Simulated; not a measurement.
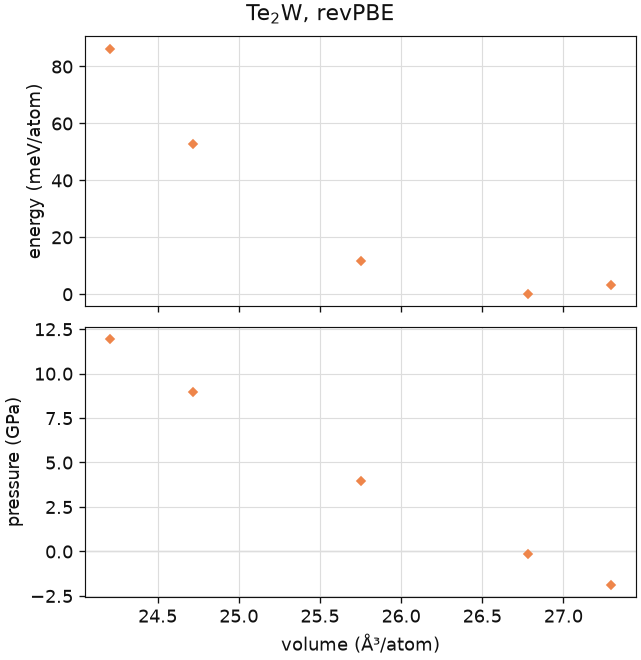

Plotted: energy and pressure against volume for Te₂W, space group Pmn2_1 (No. 31).

Cell as given: a = 3.496 Å, b = 6.282 Å, c = 14.070 Å, α = 90.00°, β = 90.00°, γ = 90.00°; 12 atoms.

Calculation: plane-wave DFT, no spin polarisation; energies at scaled volumes of the given cell, shape and fractions fixed, counted from the fit's minimum, third-order Birch-Murnaghan fit. Level: revPBE.

```csv
setting,value
k mesh,8×5×2
occupations,Fermi–Dirac
smearing width,0.05 eV
potentials,built-in PAW
wave cutoff,420 eV
density cutoff,1680 eV
```

The points at volume 25.24 Å³/atom and 26.27 Å³/atom are left out of the plot. What values does the calculation give there?

```json
{"volume (Å³/atom)": "25.24", "energy (meV/atom)": "28.21", "pressure (GPa)": "6.32"}
{"volume (Å³/atom)": "26.27", "energy (meV/atom)": "2.63", "pressure (GPa)": "1.79"}
```

Note: the functional was run on potentials made for another functional; the atomic fractions, and in a volume scan the shape, are frozen while scaling, which makes layered, chain and framework solids too stiff.

Time and hardware: the revPBE equation of state behind this (12 atoms in its input) took 5.8 min on 2 threads of Arm Neoverse V2. The host was shared, and the program was a development build.
